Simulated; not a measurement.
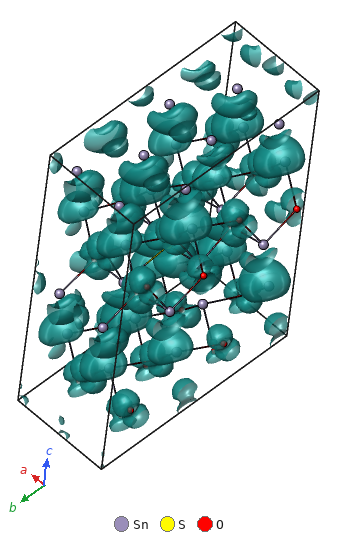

Figure. S on an oxygen site in SnO (64-site supercell, relaxed). Density of the Kohn–Sham states between −0.94 and −0.88 eV from the Fermi level (set midway between the highest filled and lowest empty level), scaled to one electron: teal surface at 0.002 1/Å³, in the supercell (defect at the centre) seen at an oblique angle.

Host space group Pmn2_1; k mesh 1×1×1 (Γ alone, too coarse to place levels well against the band edges), Gaussian smearing of 0.05 eV; spin-polarised. The S atom has relaxed 0.5 Å away from where it was put; distances are from its end position. The host cell comes from a database of computed structures, not from a measurement. The defect started at one place with small seeded moments; other sites and spin states weren't tried.

Method: DFT PBE, scalar-relativistic, plane waves, PAW.

In a PAW calculation such maps are meaningful between the atoms, not at the nuclei.

> Is this a localised defect state, and where does it sit?

The summed density of these states is spread over much of the cell: about 10 % lies on the four atoms within 2.6 Å of the site, out of 64.
- Shares are sums over atomic cells sized by the Bader volumes.
- Projected on a minimal set of atomic orbitals, a measure other than the cells, its character is O 2p (45 %), Sn 5s (30 %) and Sn 5p (20 %).
- The window holds 2 spin-orbitals, filled.
- The perfect supercell's gap on this k mesh is 1.9 eV (semilocal functionals narrow gaps, and a coarse mesh can miss the band edges).

Run times: 35 s (state densities), 6 s (perfect supercell) and 100 s (neutral defect), on 8 threads of Arm Neoverse V1, on a shared host.
